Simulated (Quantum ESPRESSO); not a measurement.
# CdSe (P1) in Quantum ESPRESSO: reference runs

Reference runs on CdSe: the cell as given.

Everything below comes from runs of Quantum ESPRESSO 7.5. Logs are shortened: lines on timing, memory, paths and dates and some standing lists are left out, and cuts for length are marked.

## 1. The structure

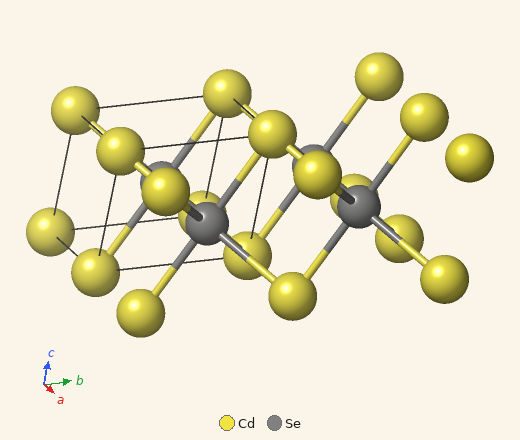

The structure, seen slightly off an axis (cadmium yellow, selenium grey).

The cell comes from a database or a generator and needn't be the stable form of this composition.

## 2. Single point, PBE

The input, pw.in:

```
&CONTROL
  calculation = 'scf'
  prefix = 'pwscf'
  outdir = './tmp'
  pseudo_dir = './pseudo'
  tprnfor = .true.
  tstress = .true.
  disk_io = 'nowf'
/
&SYSTEM
  ibrav = 0
  nat = 2
  ntyp = 2
  ecutwfc = 60
  ecutrho = 480
  nbnd = 15
  occupations = 'smearing'
  smearing = 'fd'
  degauss = 0.00367493
/
&ELECTRONS
  conv_thr = 4d-10
  electron_maxstep = 120
  mixing_beta = 0.5
/
ATOMIC_SPECIES
Cd   112.4140 Cd.pbe-dn-rrkjus_psl.0.3.1.UPF
Se    78.9710 Se_pbe_v1.uspp.F.UPF
CELL_PARAMETERS angstrom
   0.3536056500    2.7867986600    3.1578559200
   2.8198472400    0.3227961300    3.1886654400
   3.0372883200    3.0350492600    0.1053550500
ATOMIC_POSITIONS crystal
Cd     0.0039739700    0.9969441300    0.0013165800
Se     0.4960260300    0.5030558700    0.4986834200
K_POINTS automatic
9 9 8 0 0 0
```

Potentials or basis: SSSP 1.3 efficiency PBE.

Started as:

```sh
OMP_NUM_THREADS=1 pw.x -in pw.in > pw.out
```

pw.out:

```text
This program is part of the open-source Quantum ESPRESSO suite
     for quantum simulation of materials; please cite
         "P. Giannozzi et al., J. Phys.:Condens. Matter 21 395502 (2009);
         "P. Giannozzi et al., J. Phys.:Condens. Matter 29 465901 (2017);
         "P. Giannozzi et al., J. Chem. Phys. 152 154105 (2020);
     in publications or presentations arising from this work. More details at

     file Cd.pbe-dn-rrkjus_psl.0.3.1.UPF: wavefunction(s)  4D renormalized

     G-vector sticks info
     --------------------
     sticks:   dense  smooth     PW     G-vecs:    dense   smooth      PW
     Sum        1839     919    295                55931    19735    3529

     Using Slab Decomposition

     bravais-lattice index     =            0
     lattice parameter (alat)  =       7.9869  a.u.
     unit-cell volume          =     315.0253 (a.u.)^3
     number of atoms/cell      =            2
     number of atomic types    =            2
     number of electrons       =        18.00
     number of Kohn-Sham states=           15
     kinetic-energy cutoff     =      60.0000  Ry
     charge density cutoff     =     480.0000  Ry
     scf convergence threshold =      4.0E-10
     mixing beta               =       0.5000
     number of iterations used =            8  plain     mixing
     Exchange-correlation= SLA  PW   PBE  PBE
                           (   1   4   3   4   0   0   0)

     celldm(1)=   7.986935  celldm(2)=   0.000000  celldm(3)=   0.000000
     celldm(4)=   0.000000  celldm(5)=   0.000000  celldm(6)=   0.000000

     crystal axes: (cart. coord. in units of alat)
               a(1) = (   0.083664   0.659363   0.747156 )
               a(2) = (   0.667182   0.076374   0.754445 )
               a(3) = (   0.718629   0.718099   0.024927 )

     reciprocal axes: (cart. coord. in units 2 pi/alat)
               b(1) = ( -0.873129  0.849957  0.686095 )
               b(2) = (  0.841160 -0.865009  0.669178 )
               b(3) = (  0.712249  0.704129 -0.701147 )

     PseudoPot. # 1 for Cd read from file:
     Cd.pbe-dn-rrkjus_psl.0.3.1.UPF
     Pseudo is Ultrasoft + core correction, Zval = 12.0
     Generated using "atomic" code by A. Dal Corso  v.5.0.99 svn rev. 10869
     Using radial grid of 1239 points,  6 beta functions with:
                l(1) =   0
                l(2) =   0
                l(3) =   1
                l(4) =   1
                l(5) =   2
                l(6) =   2
     Q(r) pseudized with 0 coefficients

     PseudoPot. # 2 for Se read from file:
     Se_pbe_v1.uspp.F.UPF
     Pseudo is Ultrasoft + core correction, Zval =  6.0
     Generated by new atomic code, or converted to UPF format
     Using radial grid of  877 points,  6 beta functions with:
                l(1) =   0
                l(2) =   0
                l(3) =   1
                l(4) =   1
                l(5) =   2
                l(6) =   2
     Q(r) pseudized with  8 coefficients,  rinner =    1.300   1.300   1.300
                                                       1.300   1.300

     atomic species   valence    mass     pseudopotential
     Cd               12.00   112.41400     Cd( 1.00)
     Se                6.00    78.97100     Se( 1.00)

     No symmetry found

   Cartesian axes

     site n.     atom                  positions (alat units)
         1        Cd     tau(   1) = (   0.6664217   0.0797066   0.7551416  )
         2        Se     tau(   2) = (   0.7354976   0.7235857   0.7625674  )

     number of k points=   325  Fermi-Dirac smearing, width (Ry)=  0.0037

     Number of k-points >= 100: set verbosity='high' to print them.

     Dense  grid:    55931 G-vectors     FFT dimensions: (  60,  60,  60)

     Smooth grid:    19735 G-vectors     FFT dimensions: (  40,  40,  45)

     Initial potential from superposition of free atoms

     starting charge      17.9950, renormalised to      18.0000
     Starting wfcs are   13 randomized atomic wfcs +    2 random wfcs

     Self-consistent Calculation

     iteration #  1     ecut=    60.00 Ry     beta= 0.50
     Davidson diagonalization with overlap
     ethr =  1.00E-02,  avg # of iterations =  5.3

     Threshold (ethr) on eigenvalues was too large:
     Diagonalizing with lowered threshold

     Davidson diagonalization with overlap
     ethr =  2.43E-04,  avg # of iterations =  2.8

     total energy              =    -165.88884640 Ry
     estimated scf accuracy    <       0.04451646 Ry

     iteration #  2     ecut=    60.00 Ry     beta= 0.50
     Davidson diagonalization with overlap
     ethr =  2.47E-04,  avg # of iterations =  2.1

     total energy              =    -165.89807225 Ry
     estimated scf accuracy    <       0.00159993 Ry

     iteration #  3     ecut=    60.00 Ry     beta= 0.50
     Davidson diagonalization with overlap
     c_bands:  1 eigenvalues not converged
     c_bands:  1 eigenvalues not converged
     ethr =  8.89E-06,  avg # of iterations =  6.6

     total energy              =    -165.89836663 Ry
     estimated scf accuracy    <       0.00033601 Ry

     iteration #  4     ecut=    60.00 Ry     beta= 0.50
     Davidson diagonalization with overlap
     c_bands:  1 eigenvalues not converged
     ethr =  1.87E-06,  avg # of iterations =  4.5

     total energy              =    -165.89842580 Ry
     estimated scf accuracy    <       0.00004154 Ry

     iteration #  5     ecut=    60.00 Ry     beta= 0.50
     Davidson diagonalization with overlap
     ethr =  2.31E-07,  avg # of iterations =  4.3

     total energy              =    -165.89843841 Ry
     estimated scf accuracy    <       0.00000156 Ry

     iteration #  6     ecut=    60.00 Ry     beta= 0.50
     Davidson diagonalization with overlap
     ethr =  8.69E-09,  avg # of iterations =  5.9

     total energy              =    -165.89844023 Ry
     estimated scf accuracy    <       0.00000071 Ry

     iteration #  7     ecut=    60.00 Ry     beta= 0.50
     Davidson diagonalization with overlap
     ethr =  3.93E-09,  avg # of iterations =  2.2

     total energy              =    -165.89844047 Ry
     estimated scf accuracy    <       0.00000003 Ry

     iteration #  8     ecut=    60.00 Ry     beta= 0.50
     Davidson diagonalization with overlap
     ethr =  1.58E-10,  avg # of iterations =  6.5

     total energy              =    -165.89844051 Ry
     estimated scf accuracy    <          1.7E-09 Ry

     iteration #  9     ecut=    60.00 Ry     beta= 0.50
     Davidson diagonalization with overlap
     ethr =  9.69E-12,  avg # of iterations =  5.7

     End of self-consistent calculation

     Number of k-points >= 100: set verbosity='high' to print the bands.

     the Fermi energy is     8.0543 ev

!    total energy              =    -165.89844051 Ry
     estimated scf accuracy    <          6.7E-11 Ry
     smearing contrib. (-TS)   =      -0.00021071 Ry
     internal energy E=F+TS    =    -165.89822980 Ry

     The total energy is F=E-TS. E is the sum of the following terms:
     one-electron contribution =     -36.30948792 Ry
     hartree contribution      =      33.59956863 Ry
     xc contribution           =     -72.62652993 Ry
     ewald contribution        =     -90.56178058 Ry

     convergence has been achieved in   9 iterations

     Forces acting on atoms (cartesian axes, Ry/au):

     atom    1 type  1   force =    -0.00007969   -0.00359536    0.00026184
     atom    2 type  2   force =     0.00007969    0.00359536   -0.00026184

     Total force =     0.005099     Total SCF correction =     0.000002

     Computing stress (Cartesian axis) and pressure

          total   stress  (Ry/bohr**3)                   (kbar)     P=       25.43
   0.00036966  -0.00036690  -0.00007472           54.38      -53.97      -10.99
  -0.00036690   0.00037708  -0.00005569          -53.97       55.47       -8.19
  -0.00007472  -0.00005569  -0.00022812          -10.99       -8.19      -33.56

=------------------------------------------------------------------------------=
   JOB DONE.
=------------------------------------------------------------------------------=
```

Run time: 3.2 min. Hardware: 1 thread of Intel Xeon Platinum 8488C (Sapphire Rapids), shared host; peak memory 0.42 GiB.

What came out:

```yaml
Free_energy: -2257.1633 eV
Pressure: 2.5 GPa
Largest_force: 0.093 eV/Å
Band_gap_on_the_k_mesh: none (metal or under the smearing width)
```

Forces in eV/Å, atoms in the order of the input:
```
Cd  -0.002 -0.092  0.007
Se   0.002  0.092 -0.007
```

Stress tensor (GPa, compression positive):
```
 5.44 -5.40 -1.10
-5.40  5.55 -0.82
-1.10 -0.82 -3.36
```

Levels at points of the mesh, in eV from the Fermi level:
```tsv
k point	band 5	band 6	band 7	band 8	band 9	band 10	band 11	band 12	band 13	band 14
(0.00, 0.00, 0.00)	-8.38	-8.35	-2.46	-1.02	-0.77	-0.26	6.89	7.00	8.12	9.45
(0.00, 0.00, -0.50)	-8.40	-8.28	-5.88	-1.25	0.34	1.86	5.35	5.68	6.95	9.89
```
